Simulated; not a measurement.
Consider MnGa4.

Input file:

```
crystal:
  lattice:
    - [-2.8083404728, 2.8083404728, 2.8083404728]
    - [2.8083404728, -2.8083404728, 2.8083404728]
    - [2.8083404728, 2.8083404728, -2.8083404728]
  atoms:
    - { symbol: Mn, position: [0.0, 0.0, 0.0] }
    - { symbol: Ga, position: [0.0, 0.0, 0.5] }
    - { symbol: Ga, position: [0.0, 0.5, 0.0] }
    - { symbol: Ga, position: [0.5, 0.0, 0.0] }
    - { symbol: Ga, position: [0.5, 0.5, 0.5] }
basis:
  ecutwfc: 500
kpoints:
  mp_grid: { grid: [10, 10, 10] }
hamiltonian:
  xc: r2scan
scf:
  occupations: { method: gaussian, width: 0.1 }
  lower_state_search: "off"
output:
  forces: true
  stress: true
  eigenvalues: true
  write_density: true
  write_potential: true
  elf: true
  volumetric_format: npy
```

Run with:

```sh
dft run input.yaml --threads 1 --pin off --max-ram 2560MiB --backend cpu --events-out ev --progress --plain --runs-dir out
```

Below, planes, directions and counts refer to the conventional cell (a = 5.62 Å, b = 5.62 Å, c = 5.62 Å, α = 90.00°, β = 90.00°, γ = 90.00°).

Space group Im-3m; a structure from a database of computed crystals, not necessarily the ambient phase; computed pressure about −5 GPa in this cell; computed without spin polarisation.

Method: DFT r2SCAN, scalar-relativistic, plane waves, PAW.

Question: What will maps of the valence pseudo-density and electron localisation function show?

Answer: Mn–Ga (2.43 Å): ρ at the midpoint is about 0.41 e/Å³; the ELF is about 0.40 at the midpoint.

Question: Does the calculation give a band gap?

Answer: It has no gap at the Fermi level in this calculation.

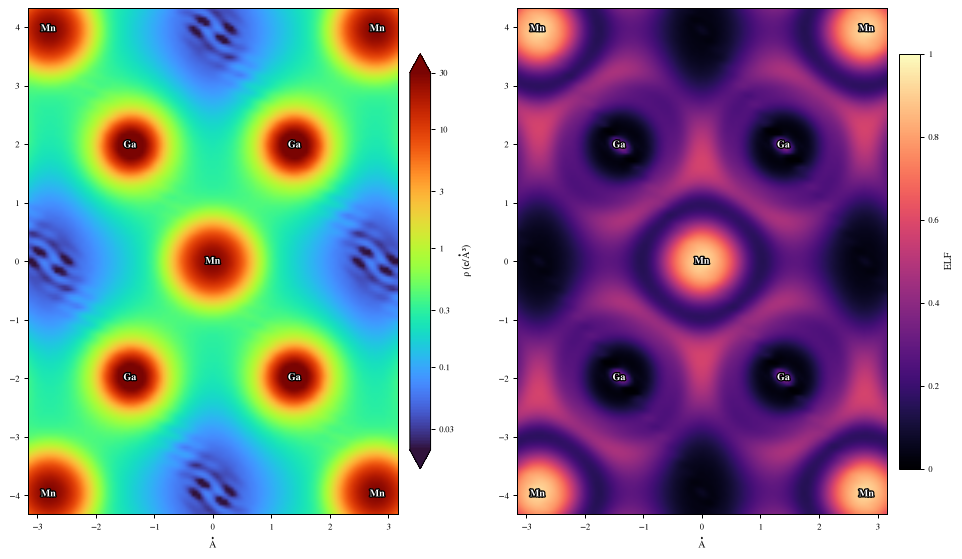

Computed valence pseudo-density and electron localisation function on the (11̄0) plane of the conventional cell, in this order. 

The density is the valence pseudo-density of a PAW calculation; it isn't the true density close to the nuclei.

Timing: the r2SCAN single point behind this (5 atoms in its input) needed 61 s on one thread of Intel Xeon at 2.5 GHz (Skylake/Cascade Lake), with a peak memory of 0.67 GiB. The host was shared with other jobs. The program was a development build.
